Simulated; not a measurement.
System: NbRh₃, space group Pm-3m (No. 221).

The cell holds 4 atoms.

Computed with an electronic-structure code: volume and cell lengths of one structure relaxed by several density functionals; plane waves with PAW datasets, Γ-centred k mesh. All runs: no spin polarisation.

```csv
setting,value
occupations,Gaussian
smearing width,0.1 eV
```

The space group named is that of the starting cell.

What does the calculation give for the volume by functional? The cases: PBE+D3(BJ); PBE; PBEsol.

PBEsol gives 14.214 Å³/atom, PBE+D3(BJ) 14.301 Å³/atom and PBE 14.734 Å³/atom.

```json
{"functional": "PBE+D3(BJ)", "volume (Å³/atom)": "14.301"}
{"functional": "PBE", "volume (Å³/atom)": "14.734"}
{"functional": "PBEsol", "volume (Å³/atom)": "14.214"}
```

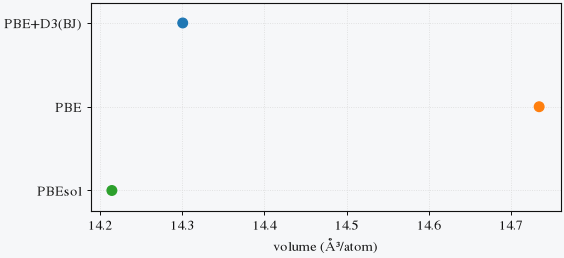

Run times: 3 of the runs behind this (inputs of 4 atoms) took 25 to 31 s of wall time each, on one thread of Intel Xeon 6975P-C (Granite Rapids). The hosts were shared with other jobs. The program was a development build.
